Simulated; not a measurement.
```cif
data_structure
_symmetry_space_group_name_H-M 'P 1'
_symmetry_Int_Tables_number 1
_cell_length_a 3.9963
_cell_length_b 3.9963
_cell_length_c 5.4870
_cell_angle_alpha 90.000
_cell_angle_beta 90.000
_cell_angle_gamma 90.000
_cell_volume 87.63
loop_
_atom_site_label
_atom_site_type_symbol
_atom_site_fract_x
_atom_site_fract_y
_atom_site_fract_z
_atom_site_occupancy
Sc1 Sc 0.00000 0.00000 0.00000 1
Sc2 Sc 0.50000 0.50000 0.50000 1
As1 As 0.50000 0.50000 0.00000 1
As2 As 0.00000 0.00000 0.50000 1
```

Space group I4/mmm; computed pressure about −4 GPa in this cell.

Theory: DFT, PBE, PAW with the program's default frozen-core files, scalar-relativistic.

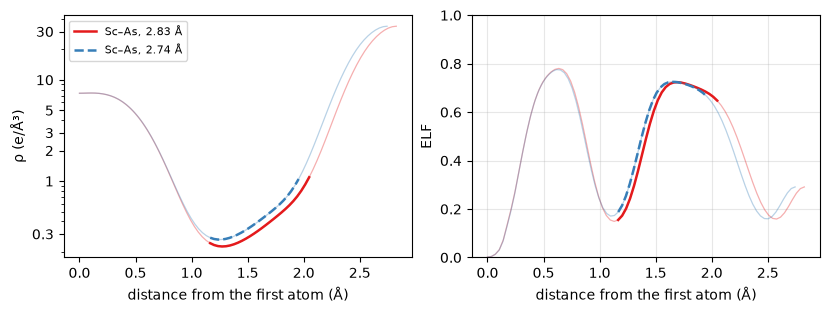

ScAs. Valence electron density and electron localisation function along straight lines between neighbouring atoms. Thin, pale parts lie inside the atomic spheres.

In a PAW calculation such maps are meaningful between the atoms, not at the nuclei.

### What can be read from the curves?

Sc–As (2.83 Å): the density is about 0.25 e/Å³ at the midpoint; the ELF peaks at about 0.70 in the valence shell of As, 1.1 Å from its nucleus, and is about 0.50 at the midpoint.
Sc–As (2.74 Å): ρ at the midpoint is about 0.28 e/Å³; the ELF is about 0.50 at the midpoint.

The run behind this (2 atoms in its input) took 3.7 s (wall time) on one thread of Intel Xeon 6975P-C (Granite Rapids), with a peak memory of 0.48 GiB. The command was `dft run input.yaml --threads 1 --pin off --max-ram 2048MiB --backend cpu --events-out ev --progress --plain --runs-dir out`. The host was shared with other jobs. The program was a development build.
